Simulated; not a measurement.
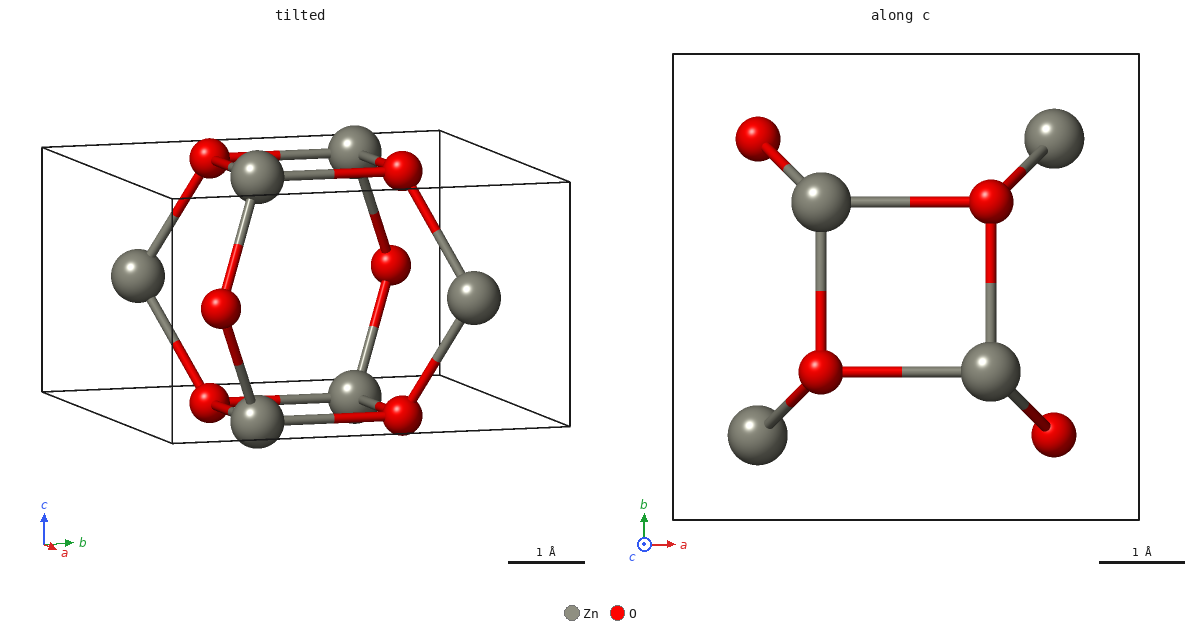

This ball-and-stick model is shown slightly off an axis and along the c axis. One conventional unit cell is framed, with atoms on its boundary repeated.

ZnO, space group P4_2/mnm (No. 136), a = 5.513 Å, b = 5.513 Å, c = 3.249 Å, α = 90.00°, β = 90.00°, γ = 90.00°. The structure comes from a structure listed in the Materials Project. Earlier steps of the study, as a rule a relaxation of our own, may have changed the cell and positions, so they can lie some per cent off the listed ones. An electronic-structure calculation with the program was run on it.

This one geometry was computed with an electronic-structure code (DFT, plane waves, PAW) at four levels of theory: HSE06, PBE0, r2SCAN and PBE. It was relaxed beforehand with r2SCAN.

Which level gives the highest pressure at this volume, and what does that say about its equilibrium volume?

Answer. Highest: PBE (5.7 GPa), which points to the largest equilibrium volume. Lowest, with the smallest volume: r2SCAN (0.0 GPa). Levels within 0.5 GPa of each other can't be told apart.

How does the band gap change with the level of theory?

Answer. PBE: a gap of 0.81 eV, direct; r2SCAN: a gap of 1.21 eV, direct; HSE06: a gap of 2.54 eV, direct; PBE0: a gap of 3.23 eV, direct.

Collect the results in a table.

Answer.
| level | cutoff (eV) | k-mesh of the run's cell | gap (eV) | pressure (GPa) |
| --- | --- | --- | --- | --- |
| HSE06 | 420 | 4×4×4 | 2.54 | 1.6 |
| PBE0 | 420 | 4×4×4 | 3.23 | 1.4 |
| r2SCAN | 500 | 6×6×8 | 1.21 | 0.0 |
| PBE | 420 | 6×6×8 | 0.81 | 5.7 |

Gaps are taken on the k-mesh, the band path or extra points of each run.

Wall time of the runs with 8 atoms in the input: PBE band structure, 3.2 s; r2SCAN single point, 5.3 s; HSE06 single point, 44 s; PBE0 single point, 46 s. They ran on 4 threads of Intel Xeon 6975P-C (Granite Rapids). Launch command: `dft run input.yaml --threads 4 --pin off --max-ram 6451MiB --backend cpu --events-out ev --progress --plain --runs-dir out`. The times give a sense of scale, and aren't a controlled comparison. The hosts were shared, so the times are rough. The program was a development build.
